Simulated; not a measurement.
System: WS₂, space group R3m (No. 160).

The given structure:
```yaml
crystal:
  lattice:
    - [1.57900, 0.91164, 6.16333]
    - [-1.57900, 0.91164, 6.16333]
    - [0.00000, -1.82327, 6.16333]
  atoms:
    - { symbol: W, position: [0.00000, 0.00000, 0.00000] }
    - { symbol: S, position: [0.75030, 0.75030, 0.75030] }
    - { symbol: S, position: [0.58100, 0.58100, 0.58100] }
```

Method: biaxial strain in the xy plane and strain along z of a crystal, fractional coordinates fixed, by plane-wave density functional theory with PAW datasets, free energies less that of the undisturbed cell. Level: PBE with D3(BJ), no spin polarisation.

wave cutoff 420 eV; k mesh 12×12×12; occupations Gaussian; smearing width 0.05 eV; k shift (0, 0, 0) (mesh steps); start as given.

What does the calculation give for the map of the energy change over strain zz and strain xx = yy? The grid: strain zz −0.05, 0, 0.05 ; strain xx = yy −0.05, 0, 0.05.

At the origin the energy is lower than all eight neighbouring grid points, so a minimum lies at or close to the given structure. The energy change is least, 0 meV/atom, at strain zz of 0 and strain xx = yy of 0, and largest, 257 meV/atom, at strain zz of −0.05 and strain xx = yy of −0.05. Near the origin the softest direction lies along strain zz, turned by about 23° so that strain xx = yy takes the opposite sign; the curvature across the valley is 4.0 times that along it.

Energy change (meV/atom); rows strain xx = yy, columns strain zz:
```json
{"": "-0.05", "-0.05": "257", "0": "123", "0.05": "94"}
{"": "0", "-0.05": "51", "0": "0", "0.05": "35"}
{"": "0.05", "-0.05": "79", "0": "88", "0.05": "168"}
```

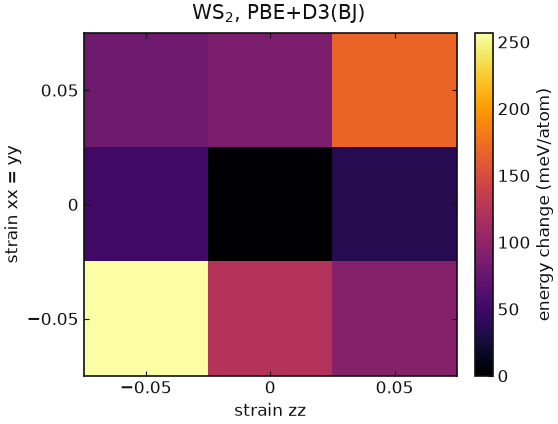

Caveats: gap closes along the scan on a mesh chosen for the insulator; reference crystal is not relaxed.

Time and hardware: 9 of the runs behind this (PBE+D3(BJ) single point; inputs of 3 atoms) took 11 to 16 s of wall time each (median 15 s), on one thread (processor not recorded). The program was a development build.
